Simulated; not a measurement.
This input was run:

```
crystal:
  lattice:
    - [4.3219453255, 0.0, 0.0]
    - [-2.1609726628, 3.7429144457, 0.0]
    - [0.0, 0.0, 27.2495980979]
  atoms:
    - { symbol: Bi, position: [0.6666666667, 0.3333333333, 0.2788328836] }
    - { symbol: Se, position: [0.3333333333, 0.6666666667, 0.3359982671] }
    - { symbol: Bi, position: [0.0, 0.0, 0.4066887523] }
    - { symbol: Se, position: [0.6666666667, 0.3333333333, 0.4593160252] }
    - { symbol: Se, position: [0.3333333333, 0.6666666667, 0.5406839644] }
    - { symbol: Bi, position: [0.0, 0.0, 0.593311241] }
    - { symbol: Se, position: [0.6666666667, 0.3333333333, 0.664001748] }
    - { symbol: Bi, position: [0.3333333333, 0.6666666667, 0.7211671185] }
basis:
  ecutwfc: 420
kpoints:
  mp_grid: { grid: [9, 9, 1] }
  band_path:
    path:
      - [0.5, 0, 0]
      - [0, 0, 0]
      - [0.3333333333333, 0.3333333333333, 0]
      - [0.5, 0, 0]
    npoints: 12
hamiltonian:
  xc: pbe
  dispersion: d3bj
scf:
  occupations: { method: gaussian, width: 0.1 }
  n_extra_bands: 44
output:
  forces: true
  eigenvalues: true
  populations: true
  fatbands: true
  write_density: true
  write_potential: true
  elf: true
  volumetric_format: npy
magnetization:
  noncollinear: true
  spin_orbit: true
efield:
  axis: 3
  dipole_correction: true
  ramp_width: 0.04
```

Run as:
```bash
dft run input.yaml --threads 4 --pin off --max-ram 9216MiB --backend cpu --events-out ev --progress --plain --runs-dir out
```

What does the calculation give for the electronic structure? The path is M–Γ–K–M.

A metal: 4 spinor bands cross the Fermi level along this path (the two partners of a degenerate pair count as two). The last band that the electron count would fill rises to 0.12 eV above the Fermi level between Γ and K, leaving holes there, and the next band dips to 0.20 eV below it between Γ and K, holding electrons: an overlap of 0.33 eV, small enough to call it a semimetal. Bands cross the Fermi level on every line of the path. At M the nearest levels lie 0.36 eV below and 0.67 eV above the Fermi level.

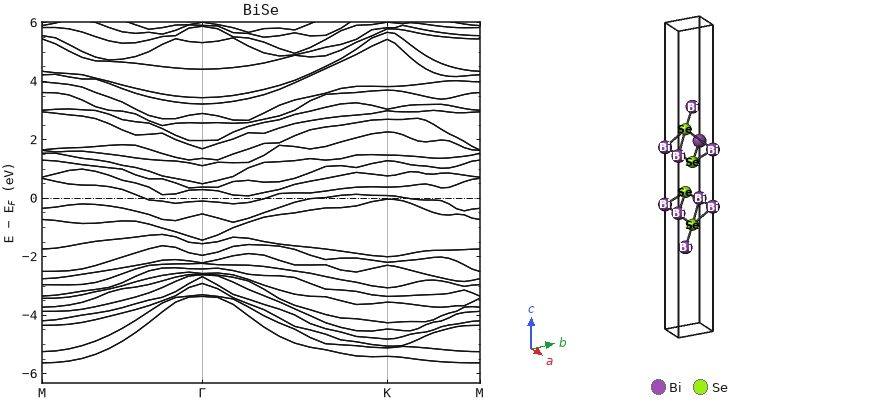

Band structure, beside the structure. Energies are counted from the Fermi level.

Time and hardware: a run of the PBE+D3(BJ) single point with spin-orbit coupling behind this (8 atoms in its input) needed 10 min of wall time on 4 threads of Arm Neoverse V1, with a peak memory of 5.5 GiB. The host was shared, so the time is rough. The program was a development build.
